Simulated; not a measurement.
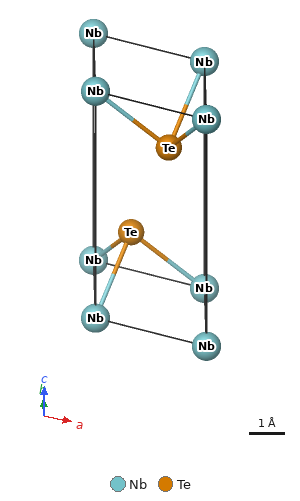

Phonons of a crystal of NbTe2, space group P-3m1 (No. 164), at the zone centre. Style: ball-and-stick. Shown: the cell of the calculation, from a free direction.

All numbers below come from DFT PBE, scalar-relativistic, plane waves, PAW. Set-up: plane-wave cutoff 420 eV; k-point mesh 12 × 12 × 8; occupations fermi dirac; smearing width 0.15 eV; no spin polarisation.

The frequencies depend somewhat on the k-mesh and the smearing.

Question: Which optical modes does it have, at what frequencies, and is it stable there?

Answer: The calculation's cell holds 3 atoms, so there are 6 optical modes, in 4 levels. The optical modes span E_g + A₁g + E_u + A₂u. No level is unstable.

```json
{"level": "1", "symmetry": "E_g", "frequency (cm⁻¹)": "103", "activity": "Raman-active"}
{"level": "2", "symmetry": "A₁g", "frequency (cm⁻¹)": "149", "activity": "Raman-active"}
{"level": "3", "symmetry": "E_u", "frequency (cm⁻¹)": "154", "activity": "infrared-active"}
{"level": "4", "symmetry": "A₂u", "frequency (cm⁻¹)": "252", "activity": "infrared-active"}
```

The crystal is a metal, so free carriers screen the infrared response.

The modes drawn as arrows (one member of each degenerate set):

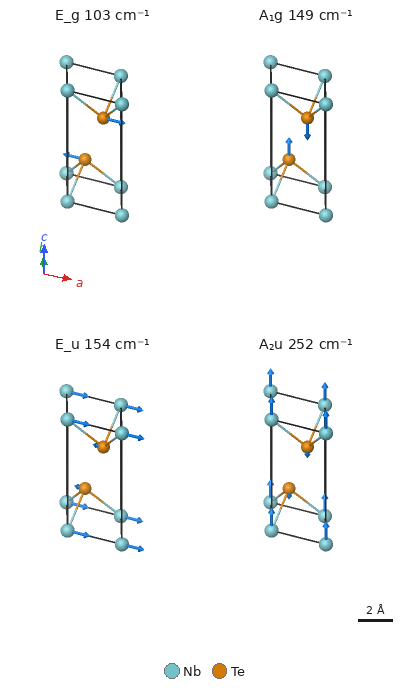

Timing: the PBE phonon run behind this needed 4.8 min of wall time on one thread of AMD EPYC 9R45 (Zen 5), with a peak memory of 1.8 GiB. The command was `dft run input.yaml --threads 1 --pin off --max-ram 2560MiB --backend cpu --events-out ev --progress --plain --runs-dir out`. The host was shared, so the time is rough. The program was a development build.
